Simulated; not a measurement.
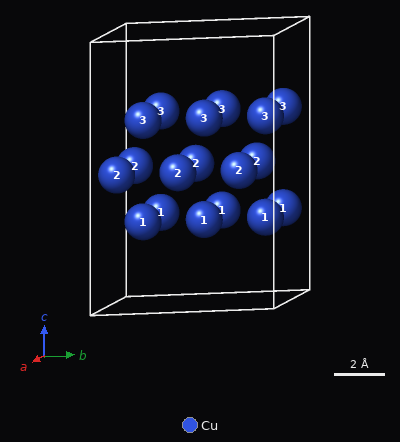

Figure 1. The starting structure (spheres-only view of the 2 × 3 repeat of the cell, with the vacuum cut short, seen slightly off an axis; atoms are numbered from 1 in the order of the input). An atom can appear more than once, as a periodic image.

**Geometry relaxation, with input and output: Cu (part 1 of 2)**

System: Cu (slab, 3 atoms in the cell).
Method: DFT r2SCAN, scalar-relativistic, plane waves, PAW, no spin polarisation.

The structure derives from a Materials Project entry. The input holds or restrains some coordinates. It belongs to a series of runs on one base structure; here: clean slab, lower half held. Figures and captions count atoms from 1; the log counts them from 0 in places.

The input:
```yaml
crystal:
  lattice:
    - [2.530502738, 0.0, 0.0]
    - [-1.265251369, 2.1914796555, 0.0]
    - [0.0, 0.0, 21.129855557]
  atoms:
    - { symbol: Cu, position: [0.3333333333, 0.6666666667, 0.4022744016] }
    - { symbol: Cu, position: [0.6666666667, 0.3333333333, 0.5] }
    - { symbol: Cu, position: [0.3333333333, 0.6666666667, 0.5977255984] }
basis:
  ecutwfc: 500
kpoints:
  mp_grid: { grid: [12, 12, 1] }
hamiltonian:
  xc: r2scan
scf:
  occupations: { method: gaussian, width: 0.1 }
output:
  forces: true
  eigenvalues: true
  write_density: true
  write_potential: true
  elf: true
  volumetric_format: npy
relax:
  adjacent_minimum: "off"
  f_tol: 0.03
  max_steps: 70
  constraints: [{ sites: [0] }]
efield:
  axis: 3
  dipole_correction: true
  ramp_width: 0.04
```

Run as:
```bash
dft run input.yaml --threads 2 --pin off --max-ram 5120MiB --backend cpu --events-out ev --progress --plain --runs-dir out
```

What the program printed:
```
Engine: dft, aarch64-unknown-linux-gnu
Pseudopotentials: kind: paw
Pseudopotential: Cu, paw, valence charge 19, recommended cutoff 500 eV (meta_gga), Cu.paw
Functional definition: r2SCAN
  parameter k0 = 0.174
  parameter k1 = 0.065
  parameter a1 = 4.9479
  exchange = r2scan_x(k0 = k0, k1 = k1, a1 = a1)
  correlation = r2scan_c
Crystal: 3 atoms, lattice volume = 117.177 Å³
Basis set: ecut = 500 eV, 2963 PW (Γ), exchange–correlation on 80×80×640 points (64 copies of the dense FFT grid, shifted against one another)
Bands: 35, of which v1, the nominal top of the filled ones, is band 29 counted from 1 (28 counted from 0)
Symmetry: 6 space group operations
k-points: 19 of 144 (time reversal used)
Non-local potential: Cu, projectors of the file, l = 0: 3, l = 1: 2, l = 2: 3, l = 3: 1
PAW form: soft (Blöchl's): semilocal exchange-correlation on the pseudo side does not see the compensation charge
PAW frozen core: Cu, regenerated for the run's functional (the file was generated under x = pbe(κ = 0.804, μ = 0.2195149727645171), c = pbe(β = 0.06672455060314922))
PAW one-centre angular grid: Cu, 590 points (default); XC on 160 Gauss nodes
Initial density: superposition of atomic densities (neutral atoms: chi_scale 0, normalization atom), corrected by the library's trained network
Initial wavefunctions: pseudopotential atomic-orbital guess
Functional: x = r2scan, c = r2scan; τ floored in thin density (d = 2e-4 eV/Å³)
SCF iter   1: F=—  HF=-19892.623030 eV  |F-HF|=—  |Δ(HF+E_count)|=         —  Δρ=2.34e-2  dr2=3.68e-1  dr2_τ=3.14e-3  ethr=1.77e-3  p=0.000 e·Å  D=1.79e-14 V/Å  ΔV_dip=-0.00 eV  dr2_dipole=7.25e-9  V_vac-E_F(+/−)=5.13/5.13 eV  ⟨swp⟩=7.9  Hψ=3057  notcnv=0  defer=2
efield: sawtooth ramp at fractional position 0.9800 (placed from the atoms, in the widest stretch of the axis that holds none; the zero of the levels goes with the place), width 0.0400; the density the first Hamiltonian is built on has a dipole p = 0.000 e·Å; the dipole correction subtracts the counter field D = 1.79e-14 V/Å, which shifts the + side's vacuum level by -0.00 eV against the − side's; the planar-averaged density in the ramp window peaks in size at 2.1e-5 e/Å³
preconditioner: auto → LDOS  [metal: Δε(μ)=0.019 eV  Ē_g=9.125 eV  σ=0.100 eV  W_gap=0.11  n_scr=16 (ndim 8)  ℏωp=19.7 eV  f_vac=0.653  D(μ)=3.46/eV (n_scr^D=14)  β→1.0]
SCF iter   2: F=—  HF=-19892.918108 eV  |F-HF|=—  |Δ(HF+E_count)|=   2.95e-1  Δρ=4.98e-2  dr2=1.56e0  dr2_τ=9.25e-3  ethr=6.45e-4  p=0.000 e·Å  D=2.22e-6 V/Å  ΔV_dip=-0.00 eV  dr2_dipole=1.56e-7  V_vac-E_F(+/−)=4.73/4.73 eV  ⟨swp⟩=3.0  Hψ=1777  notcnv=0  defer=27  recentre
SCF iter   3: F=—  HF=-19892.582828 eV  |F-HF|=—  |Δ(HF+E_count)|=   3.35e-1  Δρ=7.72e-3  dr2=4.29e-2  dr2_τ=3.37e-4  ethr=6.45e-4  p=0.000 e·Å  D=8.17e-6 V/Å  ΔV_dip=-0.00 eV  dr2_dipole=2.58e-9  V_vac-E_F(+/−)=5.03/5.03 eV  ⟨swp⟩=2.8  Hψ=1492  notcnv=0  defer=26
SCF iter   4: F=—  HF=-19892.573828 eV  |F-HF|=—  |Δ(HF+E_count)|=   9.00e-3  Δρ=1.17e-3  dr2=2.16e-3  dr2_τ=1.94e-5  ethr=7.53e-5  p=0.000 e·Å  D=2.66e-6 V/Å  ΔV_dip=-0.00 eV  dr2_dipole=1.78e-9  V_vac-E_F(+/−)=4.94/4.94 eV  ⟨swp⟩=2.0  Hψ=1191  notcnv=0  defer=26
SCF iter   5: F=—  HF=-19892.574357 eV  |F-HF|=—  |Δ(HF+E_count)|=   5.28e-4  Δρ=9.36e-4  dr2=8.73e-4  dr2_τ=6.60e-6  ethr=3.79e-6  p=0.000 e·Å  D=2.64e-6 V/Å  ΔV_dip=-0.00 eV  dr2_dipole=8.57e-9  V_vac-E_F(+/−)=4.87/4.87 eV  ⟨swp⟩=2.2  Hψ=1002  notcnv=0  defer=26
SCF iter   6: F=—  HF=-19892.574302 eV  |F-HF|=—  |Δ(HF+E_count)|=   5.43e-5  Δρ=2.94e-4  dr2=1.81e-4  dr2_τ=2.39e-6  ethr=1.53e-6  p=0.000 e·Å  D=4.90e-6 V/Å  ΔV_dip=-0.00 eV  dr2_dipole=5.55e-9  V_vac-E_F(+/−)=4.84/4.84 eV  ⟨swp⟩=2.0  Hψ=1003  notcnv=0  defer=26
SCF iter   7: F=—  HF=-19892.574322 eV  |F-HF|=—  |Δ(HF+E_count)|=   1.92e-5  Δρ=1.95e-4  dr2=8.69e-5  dr2_τ=9.18e-7  ethr=3.17e-7  p=0.000 e·Å  D=1.78e-6 V/Å  ΔV_dip=-0.00 eV  dr2_dipole=1.21e-9  V_vac-E_F(+/−)=4.83/4.83 eV  ⟨swp⟩=2.2  Hψ=882  notcnv=0  defer=26
SCF iter   8: F=—  HF=-19892.574354 eV  |F-HF|=—  |Δ(HF+E_count)|=   3.22e-5  Δρ=1.45e-4  dr2=3.69e-5  dr2_τ=1.45e-7  ethr=1.52e-7  p=0.000 e·Å  D=4.69e-6 V/Å  ΔV_dip=-0.00 eV  dr2_dipole=1.72e-9  V_vac-E_F(+/−)=4.82/4.82 eV  ⟨swp⟩=1.8  Hψ=826  notcnv=0  defer=26
SCF iter   9: F=-19892.574353 eV  HF=-19892.574356 eV  |F-HF|=3.68e-6  |Δ(HF+E_count)|=   2.59e-6  Δρ=5.48e-5  dr2=3.88e-6  dr2_τ=2.83e-8  ethr=3.95e-8  p=-0.000 e·Å  D=-3.20e-6 V/Å  ΔV_dip=0.00 eV  dr2_dipole=3.02e-10  V_vac-E_F(+/−)=4.83/4.83 eV  ⟨swp⟩=18.8  Hψ=6975  notcnv=0
SCF 1 converged in 9 iterations: F = -19892.574353 eV  dr2 = 3.88e-6
  greatest PAW one-centre occupation: 1.000 electrons in one spin orbital (limit 2), on the Cu atom at site 0 (counted from 0), in its partial waves of l = 0
relax step   1: F+E_penalty+E_count = -19892.57435259 eV  Δ(F+E_penalty+E_count) = +0.000e0 eV  max|allowed force component| = 1.062e-1 eV/Å  Δτ_max = 0.0000 Å  (9 SCF iters, dr2 threshold 2.25e-5 eV, accepted)
Initial density: handed on by an earlier stage of this run
Initial wavefunctions: those handed on with the density
iter 1 solved again at ethr=1.66e-5 eV; its pass at ethr=3.10e-3 eV (dr2=9.47e-3 eV) is discarded
SCF iter   1: F=—  HF=-19892.552213 eV  |F-HF|=—  |Δ(HF+E_count)|=         —  Δρ=1.72e-3  dr2=9.31e-3  dr2_τ=3.13e-2  ethr=1.66e-5  p=-0.000 e·Å  D=-2.99e-6 V/Å  ΔV_dip=0.00 eV  dr2_dipole=1.70e-3  V_vac-E_F(+/−)=4.82/4.82 eV  ⟨swp⟩=2.0  Hψ=2194  notcnv=0  defer=25
efield: sawtooth ramp at fractional position 0.9800 (handed on by an earlier solve), width 0.0400; the density the first Hamiltonian is built on has a dipole p = -0.000 e·Å; the dipole correction subtracts the counter field D = -2.99e-6 V/Å, which shifts the + side's vacuum level by +0.00 eV against the − side's; the planar-averaged density in the ramp window peaks in size at 3.8e-6 e/Å³
preconditioner: auto → LDOS  [metal: Δε(μ)=0.084 eV  Ē_g=8.887 eV  σ=0.100 eV  W_gap=0.40  n_scr=16 (ndim 8)  ℏωp=19.7 eV  f_vac=0.654  D(μ)=3.25/eV (n_scr^D=14)  β→1.0]
SCF iter   2: F=—  HF=-19892.576849 eV  |F-HF|=—  |Δ(HF+E_count)|=   2.46e-2  Δρ=1.73e-3  dr2=5.74e-3  dr2_τ=3.30e-5  ethr=1.63e-5  p=0.002 e·Å  D=2.42e-3 V/Å  ΔV_dip=-0.05 eV  dr2_dipole=3.64e-4  V_vac-E_F(+/−)=4.76/4.81 eV  ⟨swp⟩=2.0  Hψ=1245  notcnv=0  defer=25
SCF iter   3: F=—  HF=-19892.576063 eV  |F-HF|=—  |Δ(HF+E_count)|=   7.86e-4  Δρ=5.58e-4  dr2=5.43e-4  dr2_τ=6.02e-6  ethr=1.01e-5  p=0.001 e·Å  D=1.35e-3 V/Å  ΔV_dip=-0.03 eV  dr2_dipole=4.14e-5  V_vac-E_F(+/−)=4.79/4.82 eV  ⟨swp⟩=2.2  Hψ=952  notcnv=0  defer=25
SCF iter   4: F=—  HF=-19892.576148 eV  |F-HF|=—  |Δ(HF+E_count)|=   8.56e-5  Δρ=7.54e-4  dr2=4.45e-4  dr2_τ=2.82e-6  ethr=9.52e-7  p=0.000 e·Å  D=7.42e-4 V/Å  ΔV_dip=-0.02 eV  dr2_dipole=2.12e-7  V_vac-E_F(+/−)=4.80/4.82 eV  ⟨swp⟩=2.1  Hψ=1163  notcnv=0  defer=25
SCF iter   5: F=—  HF=-19892.576092 eV  |F-HF|=—  |Δ(HF+E_count)|=   5.67e-5  Δρ=1.94e-4  dr2=5.16e-5  dr2_τ=4.57e-7  ethr=7.80e-7  p=0.000 e·Å  D=3.96e-4 V/Å  ΔV_dip=-0.01 eV  dr2_dipole=1.28e-6  V_vac-E_F(+/−)=4.81/4.81 eV  ⟨swp⟩=2.0  Hψ=970  notcnv=0  defer=25
SCF iter   6: F=—  HF=-19892.576086 eV  |F-HF|=—  |Δ(HF+E_count)|=   6.04e-6  Δρ=1.12e-4  dr2=2.95e-5  dr2_τ=1.40e-7  ethr=9.06e-8  p=0.000 e·Å  D=2.96e-4 V/Å  ΔV_dip=-0.01 eV  dr2_dipole=1.01e-6  V_vac-E_F(+/−)=4.81/4.81 eV  ⟨swp⟩=2.0  Hψ=955  notcnv=0  defer=25
SCF iter   7: F=—  HF=-19892.576088 eV  |F-HF|=—  |Δ(HF+E_count)|=   2.16e-6  Δρ=6.34e-5  dr2=6.41e-6  dr2_τ=3.84e-8  ethr=5.18e-8  p=0.000 e·Å  D=2.17e-4 V/Å  ΔV_dip=-0.00 eV  dr2_dipole=1.37e-8  V_vac-E_F(+/−)=4.81/4.81 eV  ⟨swp⟩=2.3  Hψ=841  notcnv=0  defer=25
SCF iter   8: F=—  HF=-19892.576089 eV  |F-HF|=—  |Δ(HF+E_count)|=   7.77e-7  Δρ=2.46e-5  dr2=7.69e-7  dr2_τ=9.34e-9  ethr=1.13e-8  p=0.000 e·Å  D=7.85e-5 V/Å  ΔV_dip=-0.00 eV  dr2_dipole=7.06e-8  V_vac-E_F(+/−)=4.81/4.81 eV  ⟨swp⟩=2.3  Hψ=912  notcnv=0  defer=25
SCF iter   9: F=—  HF=-19892.576089 eV  |F-HF|=—  |Δ(HF+E_count)|=   1.62e-7  Δρ=1.29e-5  dr2=2.80e-7  dr2_τ=3.36e-9  ethr=1.35e-9  p=0.000 e·Å  D=5.32e-5 V/Å  ΔV_dip=-0.00 eV  dr2_dipole=5.81e-8  V_vac-E_F(+/−)=4.81/4.81 eV  ⟨swp⟩=2.1  Hψ=917  notcnv=0  defer=25
SCF iter  10: F=-19892.576089 eV  HF=-19892.576089 eV  |F-HF|=5.12e-8  |Δ(HF+E_count)|=   1.11e-7  Δρ=6.56e-6  dr2=6.85e-8  dr2_τ=5.16e-10  ethr=1.75e-10  p=0.000 e·Å  D=8.72e-6 V/Å  ΔV_dip=-0.00 eV  dr2_dipole=1.99e-11  V_vac-E_F(+/−)=4.81/4.81 eV  ⟨swp⟩=15.1  Hψ=5627  notcnv=0
SCF 2 converged in 10 iterations: F = -19892.576089 eV  dr2 = 6.85e-8
relax step   2: F+E_penalty+E_count = -19892.57608888 eV  Δ(F+E_penalty+E_count) = -1.736e-3 eV  max|allowed force component| = 7.298e-2 eV/Å  Δτ_max = 0.0192 Å  (10 SCF iters, accepted)
SCF iter   1: F=—  HF=-19892.470745 eV  |F-HF|=—  |Δ(HF+E_count)|=         —  Δρ=3.62e-3  dr2=3.98e-2  dr2_τ=1.49e-1  ethr=7.77e-4  p=0.000 e·Å  D=9.18e-6 V/Å  ΔV_dip=-0.00 eV  dr2_dipole=8.64e-3  V_vac-E_F(+/−)=4.81/4.81 eV  ⟨swp⟩=4.4  Hψ=1694  notcnv=0  defer=24
efield: sawtooth ramp at fractional position 0.9800 (handed on by an earlier solve), width 0.0400; the density the first Hamiltonian is built on has a dipole p = 0.000 e·Å; the dipole correction subtracts the counter field D = 9.18e-6 V/Å, which shifts the + side's vacuum level by -0.00 eV against the − side's; the planar-averaged density in the ramp window peaks in size at 3.7e-6 e/Å³
preconditioner: auto → LDOS  [metal: Δε(μ)=0.015 eV  Ē_g=8.972 eV  σ=0.100 eV  W_gap=0.08  n_scr=16 (ndim 8)  ℏωp=19.7 eV  f_vac=0.655  D(μ)=2.98/eV (n_scr^D=14)  β→1.0]
SCF iter   2: F=—  HF=-19892.580770 eV  |F-HF|=—  |Δ(HF+E_count)|=   1.10e-1  Δρ=3.44e-3  dr2=2.47e-2  dr2_τ=1.24e-4  ethr=6.98e-5  p=0.005 e·Å  D=7.27e-3 V/Å  ΔV_dip=-0.15 eV  dr2_dipole=2.83e-3  V_vac-E_F(+/−)=4.64/4.80 eV  ⟨swp⟩=2.0  Hψ=1418  notcnv=0  defer=26
SCF iter   3: F=—  HF=-19892.577386 eV  |F-HF|=—  |Δ(HF+E_count)|=   3.38e-3  Δρ=1.05e-3  dr2=1.68e-3  dr2_τ=2.24e-5  ethr=4.34e-5  p=0.002 e·Å  D=3.59e-3 V/Å  ΔV_dip=-0.08 eV  dr2_dipole=2.55e-4  V_vac-E_F(+/−)=4.72/4.80 eV  ⟨swp⟩=2.0  Hψ=978  notcnv=0  defer=26
SCF iter   4: F=—  HF=-19892.577728 eV  |F-HF|=—  |Δ(HF+E_count)|=   3.42e-4  Δρ=1.55e-3  dr2=1.93e-3  dr2_τ=1.11e-5  ethr=2.95e-6  p=0.001 e·Å  D=2.06e-3 V/Å  ΔV_dip=-0.04 eV  dr2_dipole=8.04e-6  V_vac-E_F(+/−)=4.75/4.80 eV  ⟨swp⟩=2.8  Hψ=1389  notcnv=0  defer=26
SCF iter   5: F=—  HF=-19892.577443 eV  |F-HF|=—  |Δ(HF+E_count)|=   2.85e-4  Δρ=3.80e-4  dr2=1.98e-4  dr2_τ=1.51e-6  ethr=2.95e-6  p=0.001 e·Å  D=8.68e-4 V/Å  ΔV_dip=-0.02 eV  dr2_dipole=3.61e-6  V_vac-E_F(+/−)=4.77/4.79 eV  ⟨swp⟩=2.0  Hψ=967  notcnv=0  defer=26
SCF iter   6: F=—  HF=-19892.577448 eV  |F-HF|=—  |Δ(HF+E_count)|=   5.30e-6  Δρ=3.16e-4  dr2=1.42e-4  dr2_τ=5.78e-7  ethr=3.47e-7  p=0.000 e·Å  D=6.23e-4 V/Å  ΔV_dip=-0.01 eV  dr2_dipole=2.40e-6  V_vac-E_F(+/−)=4.77/4.79 eV  ⟨swp⟩=2.2  Hψ=1017  notcnv=0  defer=26
SCF iter   7: F=—  HF=-19892.577448 eV  |F-HF|=—  |Δ(HF+E_count)|=   5.46e-7  Δρ=1.50e-4  dr2=3.49e-5  dr2_τ=1.94e-7  ethr=2.49e-7  p=0.000 e·Å  D=4.41e-4 V/Å  ΔV_dip=-0.01 eV  dr2_dipole=9.33e-8  V_vac-E_F(+/−)=4.77/4.78 eV  ⟨swp⟩=2.2  Hψ=906  notcnv=0  defer=26
SCF iter   8: F=—  HF=-19892.577481 eV  |F-HF|=—  |Δ(HF+E_count)|=   3.29e-5  Δρ=6.09e-5  dr2=4.92e-6  dr2_τ=4.93e-8  ethr=6.12e-8  p=0.000 e·Å  D=1.38e-4 V/Å  ΔV_dip=-0.00 eV  dr2_dipole=4.30e-7  V_vac-E_F(+/−)=4.78/4.78 eV  ⟨swp⟩=2.4  Hψ=939  notcnv=0  defer=26
SCF iter   9: F=—  HF=-19892.577481 eV  |F-HF|=—  |Δ(HF+E_count)|=   1.27e-7  Δρ=3.01e-5  dr2=1.86e-6  dr2_τ=1.93e-8  ethr=8.63e-9  p=0.000 e·Å  D=6.75e-5 V/Å  ΔV_dip=-0.00 eV  dr2_dipole=3.95e-7  V_vac-E_F(+/−)=4.78/4.78 eV  ⟨swp⟩=2.3  Hψ=923  notcnv=0  defer=26
SCF iter  10: F=—  HF=-19892.577482 eV  |F-HF|=—  |Δ(HF+E_count)|=   8.43e-7  Δρ=1.94e-5  dr2=4.91e-7  dr2_τ=3.49e-9  ethr=3.27e-9  p=-0.000 e·Å  D=-2.48e-5 V/Å  ΔV_dip=0.00 eV  dr2_dipole=1.75e-10  V_vac-E_F(+/−)=4.78/4.78 eV  ⟨swp⟩=2.2  Hψ=947  notcnv=0  defer=26
SCF iter  11: F=-19892.577482 eV  HF=-19892.577482 eV  |F-HF|=3.49e-8  |Δ(HF+E_count)|=   1.15e-8  Δρ=7.22e-6  dr2=8.68e-8  dr2_τ=3.95e-10  ethr=1.75e-10  p=-0.000 e·Å  D=-3.44e-5 V/Å  ΔV_dip=0.00 eV  dr2_dipole=1.18e-9  V_vac-E_F(+/−)=4.78/4.78 eV  ⟨swp⟩=15.1  Hψ=5602  notcnv=0
SCF 3 converged in 11 iterations: F = -19892.577482 eV  dr2 = 8.68e-8
  greatest PAW one-centre occupation: 1.000 electrons in one spin orbital (limit 2), on the Cu atom at site 2 (counted from 0), in its partial waves of l = 0
relax step   3: F+E_penalty+E_count = -19892.57748206 eV  Δ(F+E_penalty+E_count) = -1.393e-3 eV  max|allowed force component| = 7.820e-3 eV/Å  Δτ_max = 0.0419 Å  (11 SCF iters, accepted)
iter 1 solved again at ethr=1.52e-10 eV; its pass at ethr=3.10e-3 eV (dr2=8.68e-8 eV) is discarded
SCF iter   1: F=—  HF=-19892.577482 eV  |F-HF|=—  |Δ(HF+E_count)|=         —  Δρ=7.22e-6  dr2=8.68e-8  dr2_τ=3.95e-10  ethr=1.52e-10  p=-0.000 e·Å  D=-3.44e-5 V/Å  ΔV_dip=0.00 eV  dr2_dipole=1.18e-9  V_vac-E_F(+/−)=4.78/4.78 eV  ⟨swp⟩=1.0  Hψ=2532  notcnv=0
efield: sawtooth ramp at fractional position 0.9800 (kept from the solve that this one continues, or follows in the run), width 0.0400; the density the first Hamiltonian is built on has a dipole p = -0.000 e·Å; the dipole correction subtracts the counter field D = -3.44e-5 V/Å, which shifts the + side's vacuum level by +0.00 eV against the − side's; the planar-averaged density in the ramp window peaks in size at 3.8e-6 e/Å³
preconditioner: auto → LDOS  [metal: Δε(μ)=0.083 eV  Ē_g=8.899 eV  σ=0.100 eV  W_gap=0.39  n_scr=16 (ndim 8)  ℏωp=19.7 eV  f_vac=0.655  D(μ)=3.19/eV (n_scr^D=14)  β→1.0]
SCF iter   2: F=-19892.577482 eV  HF=-19892.577482 eV  |F-HF|=7.12e-9  |Δ(HF+E_count)|=   9.31e-9  Δρ=4.31e-6  dr2=2.59e-8  dr2_τ=1.35e-10  ethr=1.52e-10  p=-0.000 e·Å  D=-2.03e-5 V/Å  ΔV_dip=0.00 eV  dr2_dipole=1.46e-9  V_vac-E_F(+/−)=4.78/4.78 eV  ⟨swp⟩=12.5  Hψ=5262  notcnv=0
SCF 4 converged in 2 iterations: F = -19892.577482 eV  dr2 = 2.59e-8
```

A run of the r2SCAN relaxation behind this (3 atoms in its input) took 1.8 min on 2 threads of Intel Xeon at 2.5 GHz (Skylake/Cascade Lake), with a peak memory of 0.67 GiB. The host was shared, and the program was a development build.
